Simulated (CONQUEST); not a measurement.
## Ge: 7 runs along one coordinate

System: Ge (4 atoms in the cell).
Method: Kohn-Sham DFT of a periodic cell, LDA, PseudoDojo NC LDA, no spin polarisation (CONQUEST 1.3).

The 7 runs differ only in the geometry, by an even scaling of the cell at fixed fractional positions. The structure derives from an entry of the Crystallography Open Database.

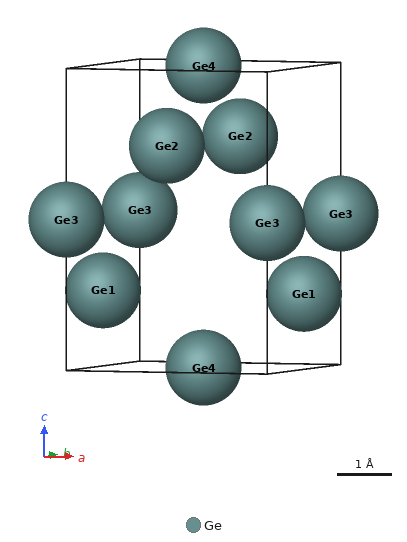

Figure 1. The structure of run 4 (spheres-only view of the cell of the calculation, seen at an oblique angle; atoms are numbered from 1 in the order of the input).

### Input of run 4
```
IO.Title Ge
IO.Coordinates coords.dat
IO.FractionalAtomicCoords T
IO.Iprint 2
IO.Iprint_init 1
General.NumberOfSpecies 1
General.PseudopotentialType hamann
AtomMove.TypeOfRun static
AtomMove.FullStress T
Grid.PointsAlongX 40
Grid.PointsAlongY 40
Grid.PointsAlongZ 60
DM.SolutionMethod diagon
Diag.MPMesh T
Diag.GammaCentred T
Diag.MPMeshX 7
Diag.MPMeshY 7
Diag.MPMeshZ 5
Diag.kT 0.00183747
minE.SCTolerance 1e-6
SC.MaxIters 100
IO.AtomChargeOutput T
%block ChemicalSpeciesLabel
1 72.610 Ge
%endblock
```

Command:
```bash
Conquest
```

Lattice vectors (Å) and fractional positions of run 4:
```
   4.000683    0.000000    0.000000
   0.000000    4.000683    0.000000
   0.000000    0.000000    5.657820
Ge  0.000000  0.500000  0.250000
Ge  0.500000  0.000000  0.750000
Ge  0.000000  0.000000  0.500000
Ge  0.500000  0.500000  0.000000
```

Run 3 has the same physical settings and fractional positions; its lattice vectors (Å) are:
```
   3.973832    0.000000    0.000000
   0.000000    3.973832    0.000000
   0.000000    0.000000    5.619847
```

### Results, with one run withheld

| run | volume per atom (Å³) | free energy per atom, from the lowest run given (meV) | pressure (GPa) | gap on the mesh (eV) |
| --- | --- | --- | --- | --- |
| 1 | 21.281 | 11.61 | 3.81 | 0.33 |
| 2 | 21.733 | 3.39 | 2.08 | 0.21 |
| 3 | 22.186 | ? | ? | ? |
| 4 | 22.639 | 0.00 | −0.96 | 0.00 |
| 5 | 23.092 | 5.23 | −2.45 | 0.00 |
| 6 | 23.545 | 13.56 | −3.41 | 0.00 |
| 7 | 23.997 | 24.34 | −4.29 | 0.00 |

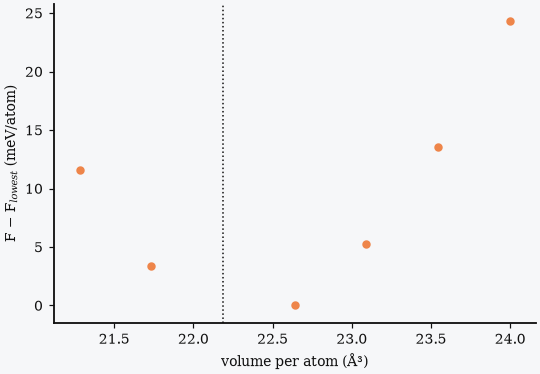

Figure 2. Free energy per atom of the runs given; the dotted line marks run 3.

Estimate the energy of run 3 from the others.

A cubic polynomial in V^(−2/3) (the Birch–Murnaghan form), fitted to the 6 runs given, misses them by at most 0.38 meV per atom. With x = V^(−2/3) − 0.12480 Å⁻², it reads F = 0.66896 − 1956.1 x + 7.1653e+05 x² + 3.8857e+06 x³ (meV per atom). At run 3 it gives −0.47 meV per atom, and the run itself gives −0.31. The slope of the fit gives a pressure −dF/dV of 0.45 GPa there, and the run prints 0.54 GPa. The two needn't agree exactly: the fit is approximate, and the printed stress carries an error of its own. The fit has its minimum at 22.319 Å³ per atom, where V d²F/dV² gives 74.4 GPa: the bulk modulus at this level, since symmetry fixes the shape and the positions. The gap on the mesh lies between 0.00 eV (run 3) and 0.33 eV (run 1); run 3 has 0.00 eV. These are gaps of this functional on this mesh, which can miss the band edges; they aren't the measured gap.

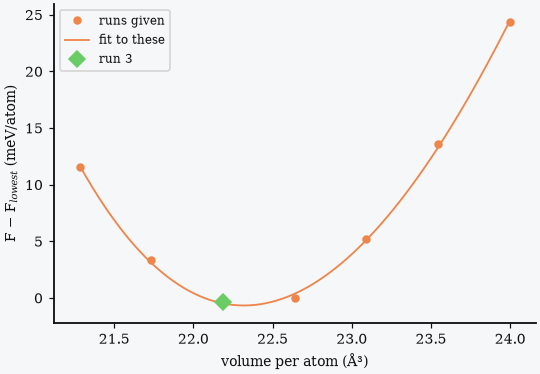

Figure 3. The fit and the withheld run.

### Some lines of the output (run 3)
```
[...]
      Using Fermi-Dirac smearing
          Free Energy (E-TS)               :      -356.897725976189008 Ha
          DFT Total Energy                 :      -356.883560788389048 Ha
          Free Energy (E-TS)               :      -356.887901834105321 Ha
          DFT Total Energy                 :      -356.885474108986102 Ha
          Free Energy (E-TS)               :      -356.885884341502333 Ha
          DFT Total Energy                 :      -356.885808856053472 Ha
          Free Energy (E-TS)               :      -356.885877778112445 Ha
          DFT Total Energy                 :      -356.885809209954118 Ha
          Free Energy (E-TS)               :      -356.885877457730203 Ha
          DFT Total Energy                 :      -356.885809392020462 Ha
      | Free Energy as E-TS      =      -356.885877457730203 Ha
      |* DFT total energy        =      -356.885809392020462 Ha
    force: Average pressure:      0.53806012 GPa
```

Notes: With a small basis of atomic orbitals these values can differ much from converged plane-wave results.

Run times: 7 timed runs behind this (LDA equation of state) took 29 to 32 s of wall time each (median 31 s), on one thread of Intel Xeon 6975P-C (Granite Rapids). The hosts were shared with other jobs, which can slow a run.
